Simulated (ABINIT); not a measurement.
Optical-spectrum calculation, with input and output: HfO₂ (part 1 of 2)

System: HfO₂ (Fm-3m, 3 atoms in the cell).
Method: Kohn-Sham DFT of a periodic cell, LDA, HGH LDA semicore, no spin polarisation (ABINIT 10.8.3).

The structure derives from an entry of the Crystallography Open Database.

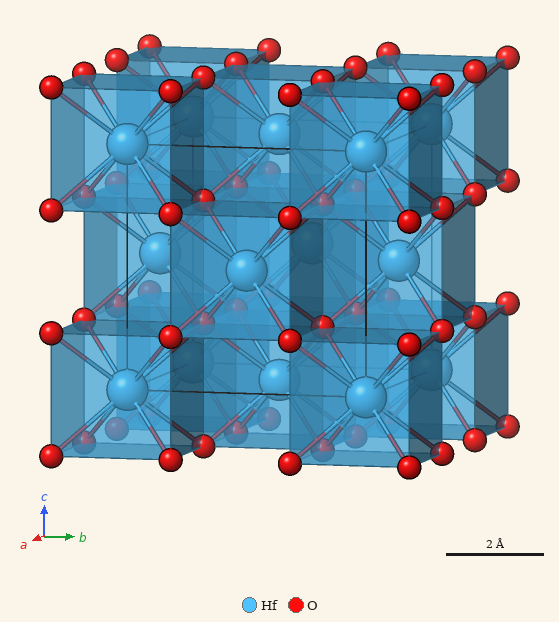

Figure 1. The structure as given in the input (polyhedral view of the cell 4 times as large as that of the calculation, set on its symmetry axes, seen slightly off an axis; polyhedra are completed across the faces of the cell). An atom can appear more than once, as a periodic image.

## Summary

- outcome: converged
- space group (tolerance 0.01 Å): Fm-3m (225)
- electrons treated: 24
- free energy: −2242.6393 eV
- Fermi energy: 6.140 eV
- pressure: −37.19 GPa
- largest force (length of the vector): under 0.001 eV/Å
- hardware: 1 thread of Arm Neoverse V1, 112 GiB of memory available, shared host

## Notes

Points of doubt noted for this run: cutoff too low for stress. Spin–orbit coupling is left out, which matters for Hf. The cell is under a tension of 37 GPa at this level, so it is not at its volume of zero pressure.

## Input file
```
ndtset 3

pp_dirpath "./"
pseudos "Hf_sc.hgh, O.hgh"

acell 6.8348581746 6.8348581746 6.8348581746
rprim
     0.0000000000     0.7071067812     0.7071067812
     0.7071067812     0.0000000000     0.7071067812
     0.7071067812     0.7071067812     0.0000000000
ntypat 2
znucl 72 8
natom 3
typat 1 2 2
xred
            0.0            0.0            0.0
            3/4            3/4            3/4
            1/4            1/4            1/4

ecut 70.0

ngkpt 6 6 6
nshiftk 4
shiftk
     0.5000000000     0.5000000000     0.5000000000
     0.5000000000     0.0000000000     0.0000000000
     0.0000000000     0.5000000000     0.0000000000
     0.0000000000     0.0000000000     0.5000000000
istwfk *1

ixc 7

occopt 1

nstep 80
diemac 6.0

iomode 3
prteig 0
prtebands 0

nband1 12
tolvrs1 1.0e-12
prtden1 1
prtwf1 0
kptopt1 1

iscf2 -2
getden2 1
nband2 24
nbdbuf2 4
tolwfr2 1.0e-12
nstep2 120
prtden2 0
kptopt2 1

optdriver3 8
wfk_task3 "wfk_optics_fullbz"
getwfk3 2
nband3 20
kptopt3 1
prtevk3 1
inclvkb3 2
```

## File optic.abi
```
&FILES
 ddkfile_1 = 'runo_DS3_1_EVK.nc',
 ddkfile_2 = 'runo_DS3_2_EVK.nc',
 ddkfile_3 = 'runo_DS3_3_EVK.nc',
 wfkfile = 'runo_DS3_WFK.nc'
/
&PARAMETERS
 broadening = 0.005512,
 domega = 0.002,
 maxomega = 0.8,
 scissor = 0.036749,
 tolerance = 0.002
/
&COMPUTATIONS
 num_lin_comp = 1,
 lin_comp = 11,
 num_nonlin_comp = 0
/
```

Launch command:
```bash
abinit run.abi > log 2>&1
optic optic.abi > optic.log 2>&1
```

## What the program printed
```
.Version 10.8.3 of ABINIT
 DATASET    1 : space group Fm -3 m (#225); Bravais cF (face-center cubic)
================================================================================
 Values of the parameters that define the memory need for DATASET  1.
     intxc =       0    ionmov =       0      iscf =       7    lmnmax =       7
     lnmax =       7     mgfft =      54  mpssoang =       3    mqgrid =    3001
     natom =       3  nloc_mem =       1    nspden =       1   nspinor =       1
    nsppol =       1      nsym =      48    n1xccc =       0    ntypat =       2
    occopt =       1   xclevel =       1
       mpw =        6335          nfft =      157464          nkpt =          28
================================================================================
================================================================================

 DATASET    2 : space group Fm -3 m (#225); Bravais cF (face-center cubic)
================================================================================
 Values of the parameters that define the memory need for DATASET  2.
     intxc =       0    ionmov =       0      iscf =      -2    lmnmax =       7
     lnmax =       7     mgfft =      54  mpssoang =       3    mqgrid =    3001
     natom =       3  nloc_mem =       1    nspden =       1   nspinor =       1
    nsppol =       1      nsym =      48    n1xccc =       0    ntypat =       2
    occopt =       1   xclevel =       1
       mpw =        6335          nfft =      157464          nkpt =          28
================================================================================
================================================================================

 DATASET    3 : space group Fm -3 m (#225); Bravais cF (face-center cubic)
================================================================================
 Values of the parameters that define the memory need for DATASET  3.
     intxc =       0    ionmov =       0      iscf =       7    lmnmax =       7
     lnmax =       7     mgfft =      54  mpssoang =       3    mqgrid =    3001
     natom =       3  nloc_mem =       1    nspden =       1   nspinor =       1
    nsppol =       1      nsym =      48    n1xccc =       0    ntypat =       2
    occopt =       1   xclevel =       1
       mpw =        6335          nfft =      157464          nkpt =          28
================================================================================
================================================================================

--------------------------------------------------------------------------------
------------- Echo of variables that govern the present computation ------------
--------------------------------------------------------------------------------
 -outvars: echo values of preprocessed input variables --------
            acell      6.8348581746E+00  6.8348581746E+00  6.8348581746E+00 Bohr
              amu      1.78490000E+02  1.59994000E+01
           diemac      6.00000000E+00
             ecut      7.00000000E+01 Hartree
           getden1          0
           getden2          1
           getden3          0
           getwfk1          0
           getwfk2          0
           getwfk3          2
             iscf1          7
             iscf2         -2
             iscf3          7
              ixc           7
           jdtset        1    2    3
         kptrlatt        6   -6    6     -6    6    6     -6   -6    6
          kptrlen      5.79956948E+01
            natom           3
            nband1         12
            nband2         24
            nband3         20
           nbdbuf1          0
           nbdbuf2          4
           nbdbuf3          0
           ndtset           3
            ngfft          54      54      54
             nkpt          28
            nstep1         80
            nstep2        120
            nstep3         80
             nsym          48
           ntypat           2
        optdriver1          0
        optdriver2          0
        optdriver3          8
           prtden1          1
           prtden2          0
           prtden3          1
        prtebands           0
           prteig           0
           prtevk1          0
           prtevk2          0
           prtevk3          1
            prtwf1          0
            prtwf2          1
            prtwf3          1
            rprim      0.0000000000E+00  7.0710678120E-01  7.0710678120E-01
                       7.0710678120E-01  0.0000000000E+00  7.0710678120E-01
                       7.0710678120E-01  7.0710678120E-01  0.0000000000E+00
           shiftk      5.00000000E-01  5.00000000E-01  5.00000000E-01
          spgroup         225
           tolvrs1     1.00000000E-12
           tolvrs2     0.00000000E+00
           tolvrs3     0.00000000E+00
           tolwfr1     0.00000000E+00
           tolwfr2     1.00000000E-12
           tolwfr3     0.00000000E+00
            typat      1  2  2
         wfk_task1          0
         wfk_task2          0
         wfk_task3          7
           xangst      0.0000000000E+00  0.0000000000E+00  0.0000000000E+00
                       3.8362499975E+00  3.8362499975E+00  3.8362499975E+00
                       1.2787499992E+00  1.2787499992E+00  1.2787499992E+00
            xcart      0.0000000000E+00  0.0000000000E+00  0.0000000000E+00
                       7.2494618457E+00  7.2494618457E+00  7.2494618457E+00
                       2.4164872819E+00  2.4164872819E+00  2.4164872819E+00
             xred      0.0000000000E+00  0.0000000000E+00  0.0000000000E+00
                       7.5000000000E-01  7.5000000000E-01  7.5000000000E-01
                       2.5000000000E-01  2.5000000000E-01  2.5000000000E-01
            znucl       72.00000    8.00000

================================================================================

 chkinp: Checking input parameters for consistency, jdtset=   1.

 chkinp: Checking input parameters for consistency, jdtset=   2.

 chkinp: Checking input parameters for consistency, jdtset=   3.

================================================================================
== DATASET  1 ==================================================================

--- !DatasetInfo
iteration_state: {dtset: 1, }
dimensions: {natom: 3, nkpt: 28, mband: 12, nsppol: 1, nspinor: 1, nspden: 1, mpw: 6335, }
cutoff_energies: {ecut:  70.0, pawecutdg:  -1.0, }
electrons: {nelect:   2.40000000E+01, charge:   0.00000000E+00, occopt:   1.00000000E+00, tsmear:   1.00000000E-02, }
meta: {optdriver: 0, ionmov: 0, optcell: 0, iscf: 7, paral_kgb: 0, }
...

 Exchange-correlation functional for the present dataset will be:
  LDA: Perdew-Wang 92 LSD fit to Ceperley-Alder data - ixc=7
  J.P.Perdew and Y.Wang, PRB 45, 13244 (1992)

 Real(R)+Recip(G) space primitive vectors, cartesian coordinates (Bohr,Bohr^-1):
 R(1)=  0.0000000  4.8329746  4.8329746  G(1)= -0.1034560  0.1034560  0.1034560
 R(2)=  4.8329746  0.0000000  4.8329746  G(2)=  0.1034560 -0.1034560  0.1034560
 R(3)=  4.8329746  4.8329746  0.0000000  G(3)=  0.1034560  0.1034560 -0.1034560
 Unit cell volume ucvol=  2.2577379E+02 bohr^3
 Angles (23,13,12)=  6.00000000E+01  6.00000000E+01  6.00000000E+01 degrees

 getcut: wavevector=  0.0000  0.0000  0.0000  ngfft=  54  54  54
         ecut(hartree)=     70.000   => boxcut(ratio)=   2.09845

--- Pseudopotential description ------------------------------------------------
- pspini: atom type   1  psp file is ./Hf_sc.hgh
  72.00000  12.00000     10605                znucl, zion, pspdat
    3    1    2    0      2001   0.00000      pspcod,pspxc,lmax,lloc,mmax,r2well

 pspatm : COMMENT -
  the projectors are not normalized,
  so that the KB energies are not consistent with
  definition in PRB44, 8503 (1991).
  However, this does not influence the results obtained hereafter.

- pspini: atom type   2  psp file is ./O.hgh
   8.00000   6.00000     10605                znucl, zion, pspdat
    3    1    1    0      2001   0.00000      pspcod,pspxc,lmax,lloc,mmax,r2well

 pspatm : COMMENT -
  the projectors are not normalized,
  so that the KB energies are not consistent with
  definition in PRB44, 8503 (1991).
  However, this does not influence the results obtained hereafter.

   1.01685446E+03                                ecore*ucvol(ha*bohr**3)
--------------------------------------------------------------------------------

================================================================================

--- !BeginCycle
iteration_state: {dtset: 1, }
solver: {iscf: 7, nstep: 80, nline: 4, wfoptalg: 0, }
tolerances: {tolvrs: 1.00E-12, }
...
```
